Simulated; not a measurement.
The coordinates of a crystal:

```cif
data_structure
_symmetry_space_group_name_H-M 'F m -3 m'
_symmetry_Int_Tables_number 225
_cell_length_a 5.7906
_cell_length_b 5.7906
_cell_length_c 5.7906
_cell_angle_alpha 90.000
_cell_angle_beta 90.000
_cell_angle_gamma 90.000
_cell_volume 194.16
loop_
_atom_site_label
_atom_site_type_symbol
_atom_site_symmetry_multiplicity
_atom_site_Wyckoff_symbol
_atom_site_fract_x
_atom_site_fract_y
_atom_site_fract_z
_atom_site_occupancy
In1 In 4 a 0.00000 0.00000 0.00000 1
P1 P 4 b 0.50000 0.00000 0.00000 1
```

Before looking at a picture, describe the arrangement of atoms.

Answer. Its composition is InP. The atoms follow space group Fm-3m (No. 225); the Bravais lattice is face-centred cubic. It adopts the structure known as rock salt (NaCl type). In the cell are 4 In, 4 P, which makes 4 formula units. Each In atom has six P in an octahedral arrangement at 2.90 Å around it. P bonds to six In in an octahedral arrangement at 2.90 Å. The bonds build a three-dimensional framework.

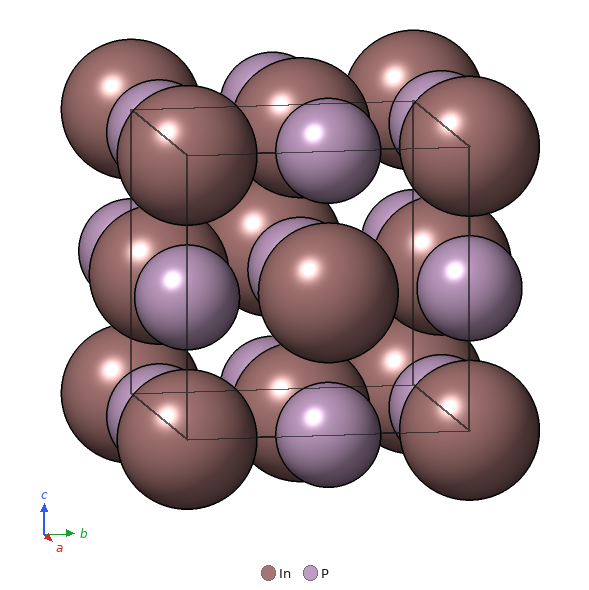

Space-filling drawing of the structure, looking slightly off an axis. The lines enclose the conventional unit cell; boundary atoms appear with their images. Colours: indium brown, phosphorus pink.

The structure comes from a structure as deposited in the Crystallography Open Database. The cell was then strained or its atoms displaced on purpose. It was run through an electronic-structure code as a DFT input.

At this level of theory the cell isn't at rest (stretched, at -10 GPa), so its distances can differ from those at equilibrium, the more so the softer the solid.

Timing: the PBEsol single point behind this (2 atoms in its input) took 3.2 s (wall time) on one thread (processor not recorded). The command was `dft run input.yaml --threads 1 --pin off --max-ram 1331MiB --backend cpu --events-out ev --progress --plain --runs-dir out`. The program was a development build.
